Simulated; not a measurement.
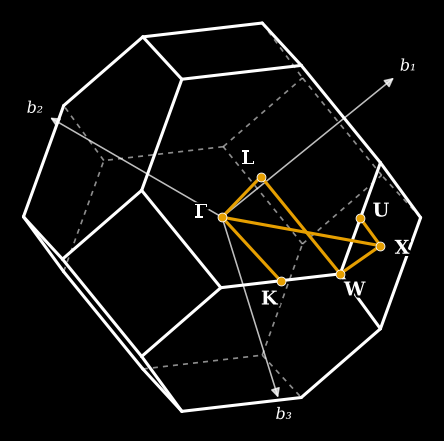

Crystal: AcI3, the input geometry of an electronic-structure calculation (not necessarily at equilibrium); the starting structure was generated, so it need not be a known form of this composition. The first Brillouin zone and its special points. The drawing is computed from the coordinates (standard cell, symmetry found to 0.002 Å).

Space group Fm-3m (No. 225); a = 8.357 Å, b = 8.357 Å, c = 8.357 Å, α = 90.00°, β = 90.00°, γ = 90.00°.

Labels and path follow the convention of Hinuma et al. (2017), as computed by seekpath; the arrows show the directions of the reciprocal primitive vectors b₁, b₂, b₃, in which coordinates are given; lengths include the factor 2π.

Q: List the special points with their coordinates and distances from Γ.

A:
| point | k₁ | k₂ | k₃ | length of k (1/Å) |
| --- | --- | --- | --- | --- |
| Γ | 0 | 0 | 0 | 0.000 |
| X | 1/2 | 0 | 1/2 | 0.752 |
| L | 1/2 | 1/2 | 1/2 | 0.651 |
| W | 1/2 | 1/4 | 3/4 | 0.841 |
| K | 3/8 | 3/8 | 3/4 | 0.797 |
| U | 5/8 | 1/4 | 5/8 | 0.797 |

Q: What is the zone's volume?

A: (2π)³ over the primitive cell's volume of 145.91 Å³: 1.7 Å⁻³.

Cost: the PBE single point behind this (4 atoms in its input) took 56 s of wall time on 2 threads (processor not recorded). The program was a development build.
